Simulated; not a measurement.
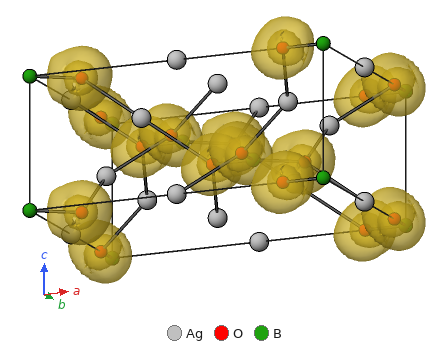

Figure. Ag₃BO₃. Isosurface of the electron localisation function at 0.75 (yellow), seen at an oblique angle. Only the valence region is drawn (cores and ρ < 0.01 e/Å³ removed). Sticks mark near contacts.

Space group R32; not relaxed (largest force 1.2 eV/Å); computed pressure about 16 GPa in this cell.

Computed with Kohn-Sham DFT of a periodic cell, PBE, built-in PAW large core.

In a PAW calculation such maps are meaningful between the atoms, not at the nuclei.

The calculation's input:

```
crystal:
  lattice:
    - [4.8370982741, 2.7926999907, 1.1043066454]
    - [-4.8370982741, 2.7926999907, 1.1043066454]
    - [0.0, -5.5853999813, 1.1043066454]
  atoms:
    - { symbol: Ag, position: [0.4995, 0.0, 0.5005] }
    - { symbol: Ag, position: [0.0, 0.5005, 0.4995] }
    - { symbol: Ag, position: [0.5005, 0.4995, 0.0] }
    - { symbol: O, position: [0.138, 0.0, 0.862] }
    - { symbol: O, position: [0.0, 0.862, 0.138] }
    - { symbol: O, position: [0.862, 0.138, 0.0] }
    - { symbol: B, position: [0.0, 0.0, 0.0] }
hamiltonian:
  xc: pbe
  pseudopotentials: { kind: paw, core: large }
kpoints:
  mp_grid: { grid: [8, 8, 8] }
scf:
  occupations: { method: fermi_dirac, width: 0.05 }
output:
  forces: true
  stress: true
  eigenvalues: true
  write_density: true
  write_potential: true
  elf: true
  volumetric_format: npy
```

Launched as:

```sh
dft run input.yaml --threads 4 --pin off --max-ram 10240MiB --backend cpu --events-out ev --progress --plain --runs-dir out
```

Below, planes, directions and counts refer to the conventional cell (a = 9.67 Å, b = 9.67 Å, c = 3.31 Å, α = 90.00°, β = 90.00°, γ = 120.00°).

**Identify the bonds, lone pairs and shells in this picture.**

At this value the surface marks out nine regions on O in which the atom's valence shell and bonds are merged, counted in one cell of 21 atoms. Regions shared between cells count once. Along the contacts the grid gives the following. B–O (1.34 Å): the ELF peaks at about 0.90 between the atoms. Ag–O (2.08 Å): the ELF peaks at about 0.85 in the valence shell of O, 0.6 Å from its nucleus, and drops to about 0.15 between the two atoms (no localised pair shows between them).

**Does the calculation give a band gap?**

It is metallic or semimetallic at this level of theory: no gap opens.

The PBE single point behind this (7 atoms in its input) took 11 s of wall time on 4 threads of Intel Xeon Platinum 8259CL (Skylake/Cascade Lake), with a peak memory of 0.57 GiB. The host was shared, so the time is rough. The program was a development build.
